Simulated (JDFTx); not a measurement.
BP: geometry relaxation (part 1 of 2)

The run: geometry relaxation of BP (F-43m, 2 atoms in the cell). Method and program: Kohn-Sham DFT of a periodic cell, PBE, PseudoDojo-SR-PBE-0.5-standard, no spin polarisation (JDFTx 1.7.0 (patched build)).

The structure derives from an entry of the Crystallography Open Database.

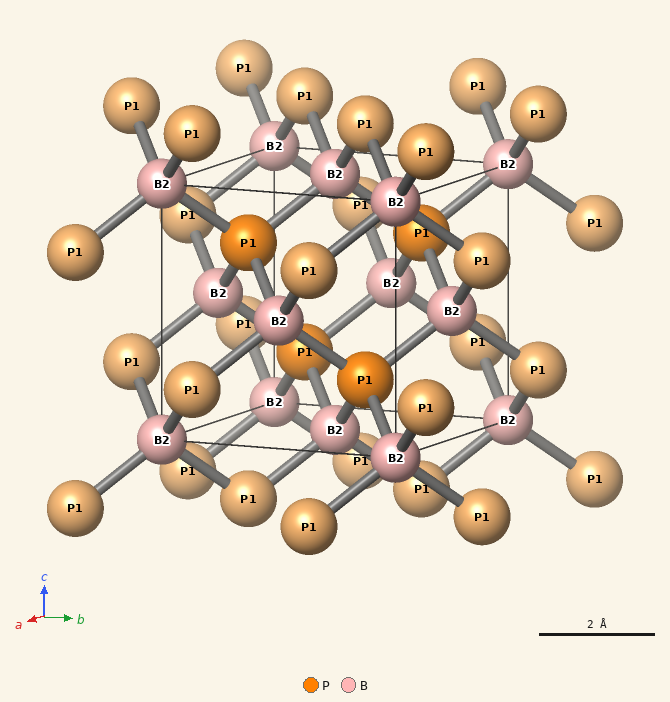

Fig. 1: The input geometry (ball-and-stick view of the cell 4 times as large as that of the calculation, set on its symmetry axes, seen at an oblique angle; neighbours outside the cell are drawn fainter; atoms are numbered from 1 in the order of the input). Near neighbours in the crystal (not all of them lie inside the picture): P has 4 B at 1.97 Å; B has 4 P at 1.97 Å.

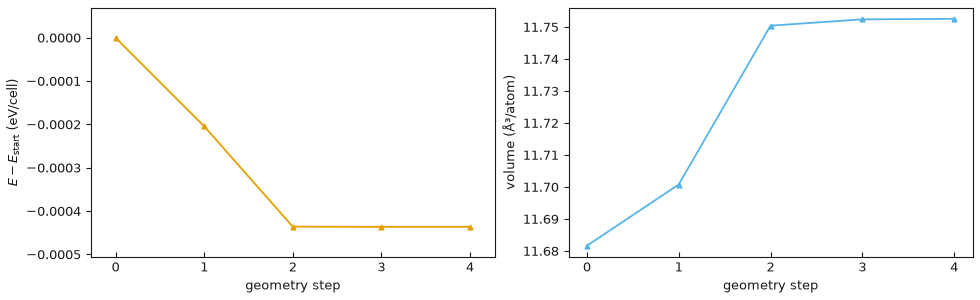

Fig. 2: Progress of the relaxation, step by step (steps are counted from 0). Over 4 geometry steps the energy falls by 0.4 meV per cell of the calculation. All forces vanish by symmetry, so only the cell relaxes. No atom moves by more than 0.005 Å relative to the cell. The volume changes by +0.6 %, with a = b = c 4.538 → 4.547 Å (+0.2 %). The space group stays F-43m (No. 216).

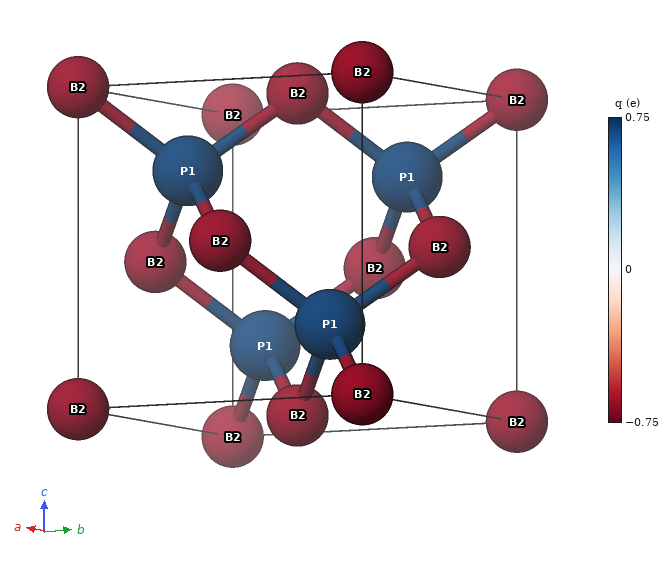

Fig. 3: Löwdin charges, as the colour of each atom (ball-and-stick view of the cell 4 times as large as that of the calculation, set on its symmetry axes, seen at an oblique angle; atoms are numbered from 1 in the order of the input). By element: P +0.71 and B −0.65 e.

The input and output of the run follow.

**Input**
```
include BP.lattice
coords-type Lattice
include BP.ionpos

ion-species pseudo/P.upf
ion-species pseudo/B.upf
elec-cutoff 38 304
elec-ex-corr gga-PBE
kpoint-folding 10 10 10
elec-smearing Fermi 0.0018374661
elec-n-bands 9
electronic-SCF nIterations 100 energyDiffThreshold 1e-09
electronic-minimize nIterations 30 energyDiffThreshold 1e-7
forces-output-coords Cartesian
lattice-minimize nIterations 40 energyDiffThreshold 1e-6

dump-name run.$VAR
dump End Ecomponents EigStats BandEigs Kpoints Forces Stress
```

**File BP.lattice**
```
lattice \
    0.0000000000     4.2877885768     4.2877885768 \
    4.2877885768     0.0000000000     4.2877885768 \
    4.2877885768     4.2877885768     0.0000000000
```

**File BP.ionpos**
```
ion P      0.7500000000     0.7500000000     0.7500000000 1
ion B      0.0000000000     0.0000000000     0.0000000000 1
```

Run as:
```bash
jdftx -c 1 -i BP.in -o BP.out
```

**Log**
```
*************** JDFTx 1.7.0 (patched build) ***************

Input parsed successfully to the following command list (including defaults):
[... the input with its defaults ...]

---------- Setting up symmetries ----------

Found 48 point-group symmetries of the bravais lattice
Found 24 space-group symmetries with basis
Applied RMS atom displacement 0 bohrs to make symmetries exact.

---------- Initializing the Grid ----------
R =
[            0      4.28779      4.28779  ]
[      4.28779            0      4.28779  ]
[      4.28779      4.28779            0  ]
unit cell volume = 157.663
G =
[  -0.732684   0.732684   0.732684  ]
[   0.732684  -0.732684   0.732684  ]
[   0.732684   0.732684  -0.732684  ]
Minimum fftbox size, Smin = [  48  48  48  ]
Chosen fftbox size, S = [  48  48  48  ]

---------- Initializing tighter grid for wavefunction operations ----------
R =
[            0      4.28779      4.28779  ]
[      4.28779            0      4.28779  ]
[      4.28779      4.28779            0  ]
unit cell volume = 157.663
G =
[  -0.732684   0.732684   0.732684  ]
[   0.732684  -0.732684   0.732684  ]
[   0.732684   0.732684  -0.732684  ]
Minimum fftbox size, Smin = [  36  36  36  ]
Chosen fftbox size, S = [  36  36  36  ]

---------- Exchange Correlation functional ----------
Initalized PBE GGA exchange.
Initalized PBE GGA correlation.

---------- Setting up pseudopotentials ----------
Width of ionic core gaussian charges (only for fluid interactions / plotting) set to 0

Reading pseudopotential file 'pseudo/P.upf':
  'P' pseudopotential, 'PBE' functional
  Generated using ONCVPSP code by D. R. Hamann
  5 valence electrons, 2 orbitals, 6 projectors, 1001 radial grid points, with lMax = 2
    3S    l: 0   occupation:  2.0   eigenvalue: -0.513364
    3P    l: 1   occupation:  3.0   eigenvalue: -0.202372
  Core radius for overlap checks: 1.66 bohrs.

Reading pseudopotential file 'pseudo/B.upf':
  'B' pseudopotential, 'PBE' functional
  Generated using ONCVPSP code by D. R. Hamann
  3 valence electrons, 2 orbitals, 4 projectors, 1001 radial grid points, with lMax = 1
    2S    l: 0   occupation:  2.0   eigenvalue: -0.347027
    2P    l: 1   occupation:  1.0   eigenvalue: -0.132548
  Core radius for overlap checks: 1.18 bohrs.

Initialized 2 species with 2 total atoms.

Folded 1 k-points by 10x10x10 to 1000 k-points.

---------- Setting up k-points, bands, fillings ----------
Adding inversion symmetry to k-mesh for non-inversion-symmetric unit cell.
Reduced to 47 k-points under symmetry.
Computing the number of bands and number of electrons
Calculating initial fillings.
nElectrons:   8.000000   nBands: 9   nStates: 47

----- Setting up reduced wavefunction bases (one per k-point) -----
average nbasis = 1764.131 , ideal nbasis = 1764.004

---------- Setting up ewald sum ----------
Optimum gaussian width for ewald sums = 1.947439 bohr.
Real space sum over 1331 unit cells with max indices [  5  5  5  ]
Reciprocal space sum over 2197 terms with max indices [  6  6  6  ]

---------- Allocating electronic variables ----------
Initializing wave functions:  linear combination of atomic orbitals
Note: number of bands (9) exceeds available atomic orbitals (8)
P pseudo-atom occupations:   s ( 2 )  p ( 3 )
B pseudo-atom occupations:   s ( 2 )  p ( 1 )
	FillingsUpdate:  mu: +0.396232400  nElectrons: 8.000000
LCAOMinimize: Iter:   0  F: -9.4038757713715100  |grad|_K:  4.068e-03  alpha:  1.000e+00
	FillingsUpdate:  mu: +0.392014421  nElectrons: 8.000000
LCAOMinimize: Iter:   1  F: -9.4179155632795464  |grad|_K:  1.630e-04  alpha:  4.628e-01  linmin:  5.169e-01  cgtest: -6.487e-01
	FillingsUpdate:  mu: +0.391765175  nElectrons: 8.000000
[... 6 lines of inner loops ...]
LCAOMinimize: Iter:   4  F: -9.4179516420885570  |grad|_K:  3.142e-08  alpha:  9.510e-01  linmin:  2.532e-04  cgtest: -6.098e-04
	FillingsUpdate:  mu: +0.391907416  nElectrons: 8.000000
LCAOMinimize: Iter:   5  F: -9.4179516420895926  |grad|_K:  1.023e-08  alpha:  5.679e-01  linmin:  9.519e-03  cgtest: -1.517e-02
LCAOMinimize: Converged (|Delta F|<1.000000e-06 for 2 iters).

--------- Lattice Minimization ---------

-------- Electronic minimization -----------
Will mix electronic density at each iteration.
	FillingsUpdate:  mu: +0.391907416  nElectrons: 8.000000
	FillingsUpdate:  mu: +0.352198452  nElectrons: 8.000000
SCF: Cycle:  0   F: -9.482697673580034   dF: -6.475e-02   |Residual|: 6.439e-02   |deigs|: 1.862e-01
	FillingsUpdate:  mu: +0.355841623  nElectrons: 8.000000
SCF: Cycle:  1   F: -9.484636166352750   dF: -1.938e-03   |Residual|: 3.615e-02   |deigs|: 1.253e-02
	FillingsUpdate:  mu: +0.361207822  nElectrons: 8.000000
SCF: Cycle:  2   F: -9.484949837959277   dF: -3.137e-04   |Residual|: 3.607e-03   |deigs|: 5.360e-03
	FillingsUpdate:  mu: +0.361553021  nElectrons: 8.000000
SCF: Cycle:  3   F: -9.484959346377957   dF: -9.508e-06   |Residual|: 1.891e-03   |deigs|: 9.682e-04
	FillingsUpdate:  mu: +0.361885402  nElectrons: 8.000000
SCF: Cycle:  4   F: -9.484961150744804   dF: -1.804e-06   |Residual|: 4.650e-04   |deigs|: 4.240e-04
	FillingsUpdate:  mu: +0.361894174  nElectrons: 8.000000
SCF: Cycle:  5   F: -9.484961601588152   dF: -4.508e-07   |Residual|: 1.565e-04   |deigs|: 3.390e-04
	FillingsUpdate:  mu: +0.361878679  nElectrons: 8.000000
SCF: Cycle:  6   F: -9.484961711751271   dF: -1.102e-07   |Residual|: 6.108e-05   |deigs|: 2.766e-04
	FillingsUpdate:  mu: +0.361892234  nElectrons: 8.000000
SCF: Cycle:  7   F: -9.484961748547208   dF: -3.680e-08   |Residual|: 1.457e-05   |deigs|: 2.846e-04
	FillingsUpdate:  mu: +0.361889883  nElectrons: 8.000000
SCF: Cycle:  8   F: -9.484961758655487   dF: -1.011e-08   |Residual|: 1.190e-05   |deigs|: 1.197e-04
	FillingsUpdate:  mu: +0.361890872  nElectrons: 8.000000
SCF: Cycle:  9   F: -9.484961763469933   dF: -4.814e-09   |Residual|: 4.643e-06   |deigs|: 1.745e-04
	FillingsUpdate:  mu: +0.361889993  nElectrons: 8.000000
SCF: Cycle: 10   F: -9.484961764648643   dF: -1.179e-09   |Residual|: 1.522e-06   |deigs|: 6.327e-05
	FillingsUpdate:  mu: +0.361890045  nElectrons: 8.000000
SCF: Cycle: 11   F: -9.484961765314843   dF: -6.662e-10   |Residual|: 2.609e-06   |deigs|: 1.249e-04
	FillingsUpdate:  mu: +0.361890013  nElectrons: 8.000000
SCF: Cycle: 12   F: -9.484961765454187   dF: -1.393e-10   |Residual|: 3.763e-06   |deigs|: 1.183e-04
SCF: Converged (|Delta E|<1.000000e-09 for 2 iters).

Setting wave functions to eigenvectors of Hamiltonian
# Lattice vectors:
R =
[            0      4.28779      4.28779  ]
[      4.28779            0      4.28779  ]
[      4.28779      4.28779            0  ]
unit cell volume = 157.663

# Strain tensor in Cartesian coordinates:
[            0            0            0  ]
[            0            0            0  ]
[            0            0            0  ]

# Stress tensor in Cartesian coordinates [Eh/a0^3]:
[ -3.36723e-05            0            0  ]
[            0 -3.36723e-05            0  ]
[            0            0 -3.36723e-05  ]

# Ionic positions in lattice coordinates:
ion P   0.750000000000000   0.750000000000000   0.750000000000000 1
ion B   0.000000000000000   0.000000000000000   0.000000000000000 1

# Forces in Cartesian coordinates:
force P  -0.000000000000000  -0.000000000000000  -0.000000000000000 1
force B  -0.000000000000000  -0.000000000000000   0.000000000000000 1

# Energy components:
   Eewald =      -10.4916197707563548
       EH =        0.6306486843385266
     Eloc =       -2.3879131809192367
      Enl =        1.0304707251962801
      Exc =       -3.3221830731694286
 Exc_core =        0.4118758285123583
       KE =        4.6437590229973855
-------------------------------------
     Etot =       -9.4849617638004702
       TS =        0.0000000016537167
-------------------------------------
        F =       -9.4849617654541873

LatticeMinimize: Iter:   0  F: -9.484961765454187  |grad|_K:  1.702e-03

#--- Lowdin population analysis ---
# oxidation-state P +0.715
# oxidation-state B -0.658

-------- Electronic minimization -----------
Will mix electronic density at each iteration.
	FillingsUpdate:  mu: +0.361890013  nElectrons: 8.000000
	FillingsUpdate:  mu: +0.361625210  nElectrons: 8.000000
SCF: Cycle:  0   F: -9.484964472466165   dF: -5.730e-08   |Residual|: 9.584e-05   |deigs|: 4.351e-05
	FillingsUpdate:  mu: +0.361625323  nElectrons: 8.000000
SCF: Cycle:  1   F: -9.484964527080294   dF: -5.461e-08   |Residual|: 5.079e-05   |deigs|: 4.781e-05
	FillingsUpdate:  mu: +0.361628775  nElectrons: 8.000000
SCF: Cycle:  2   F: -9.484964529342212   dF: -2.262e-09   |Residual|: 1.210e-05   |deigs|: 3.004e-05
	FillingsUpdate:  mu: +0.361629930  nElectrons: 8.000000
SCF: Cycle:  3   F: -9.484964529615414   dF: -2.732e-10   |Residual|: 7.435e-06   |deigs|: 3.527e-05
	FillingsUpdate:  mu: +0.361631436  nElectrons: 8.000000
SCF: Cycle:  4   F: -9.484964529679006   dF: -6.359e-11   |Residual|: 2.306e-06   |deigs|: 3.376e-05
SCF: Converged (|Delta E|<1.000000e-09 for 2 iters).

Setting wave functions to eigenvectors of Hamiltonian
LatticeMinimize: 	Wolfe criterion not satisfied: alpha: 1  (E-E0)/|gdotd0|: -0.954111  gdotd/gdotd0: 0.909061 (taking cubic step)
```
